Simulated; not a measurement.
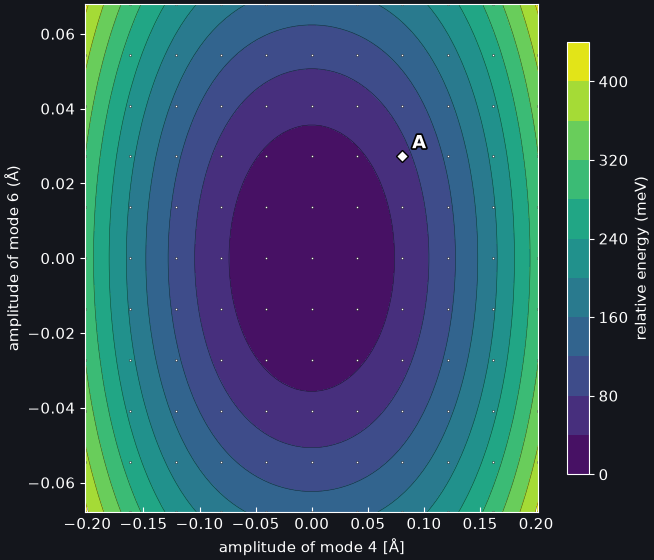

W (Fm-3m, No. 225; 2 atoms in the cell). The energy is mapped over two normal modes frozen in (zone-centre modes of the 2-atom cell of this scan, which folds in the wave vector (0, 1/2, 1/2) of the primitive cell). The first coordinate is: amplitude of mode 4 (104 cm⁻¹), largest displacement; the second: amplitude of mode 6 (218 cm⁻¹), largest displacement. Nothing is relaxed (the cell and all other modes fixed). The scan uses an 11 × 11 grid; 36 points were computed and 85 follow by symmetry. Points are written as (first, second). Energies are in meV per cell, from the lowest grid point. The calculation used an electronic-structure code, DFT PBEsol, scalar-relativistic, plane waves, PAW. Settings: cutoff 420 eV, k-mesh 16×16×12 in the order of the run's cell vectors, gaussian smearing 0.15 eV, no spin polarisation.

Drawn: filled contours, dots at the grid points, the point A. Between grid points the surface is interpolated.

### Which way does the force act at A, and how strong is it?

A, at (0.081 Å, 0.027 Å), is not a stationary point. The computed force is 1100 meV for each Å towards smaller values of the first coordinate and 1600 meV for each Å towards smaller values of the second coordinate.

PAW datasets: the set soft_1.

The run behind this (2 atoms in its input) took 11 min of wall time on 2 threads of Arm Neoverse N1. The command was `dft run input.yaml --threads 2 --pin off --max-ram 4096MiB --backend cpu --events-out ev --progress --plain --runs-dir out`. The host was shared, so the time is rough. The program was a development build.
